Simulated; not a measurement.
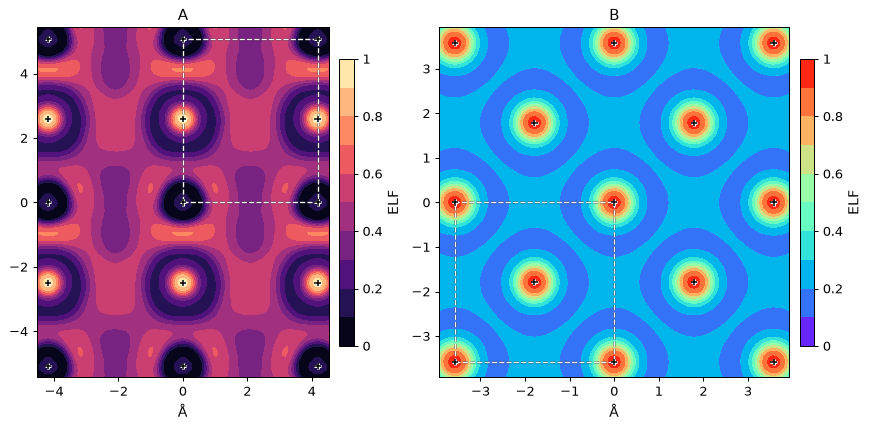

The ELF of 2 systems, each on a plane through atoms (crosses mark nuclei in the plane).

Computed with DFT r2SCAN, scalar-relativistic, plane waves, PAW.

System 1: Cu, the (100) plane of the conventional cell. Space group Fm-3m; a cell that goes back to a database of computed crystals (as listed there, or changed since), not necessarily the ambient phase; computed without spin polarisation.

```
Cu
1.0
     3.57666    0.00000    0.00000
     0.00000    3.57666    0.00000
     0.00000    0.00000    3.57666
Cu
4
Direct
  0.00000 0.00000 0.00000
  0.50000 0.50000 0.00000
  0.50000 0.00000 0.50000
  0.00000 0.50000 0.50000
```

System 2: Al3Cu2, the (100) plane of the conventional cell. Space group P-3m1; a structure from a database of computed crystals, not necessarily the ambient phase; changed on purpose from its base cell (volume × 1.06, shape and atoms relaxed); computed pressure about −6 GPa in this cell; computed without spin polarisation.

```
Al Cu
1.0
     4.18390    0.00000    0.00000
    -2.09195    3.62336    0.00000
     0.00000    0.00000    5.08375
Al Cu
3 2
Cartesian
  0.0000 0.0000 0.0000
  0.0000 2.4156 1.7748
  2.0920 1.2078 3.3090
  0.0000 2.4156 4.2660
  2.0920 1.2078 0.8177
```

Match each panel to its system.

Answer. Panel A is system 2, Al3Cu2: the plane holds Al and Cu. Al–Cu (2.49 Å): the ELF peaks at about 0.70 between the atoms. Panel B is system 1, Cu: the plane holds Cu. Cu–Cu (2.53 Å): the ELF is about 0.20 at the midpoint; no localised pair shows between them.

Wall-clock times: r2SCAN cell relaxation, 21 s on 8 threads of AMD EPYC (Zen 3); r2SCAN fixed-volume relaxation (5 atoms), 2.8 min on one thread of Arm Neoverse V1. Launch command of the longer: `dft run input.yaml --threads 1 --pin off --max-ram 2560MiB --backend cpu --events-out ev --progress --plain --runs-dir out`. Each time covers all that its run computed. The hosts were shared, and the program was a development build.
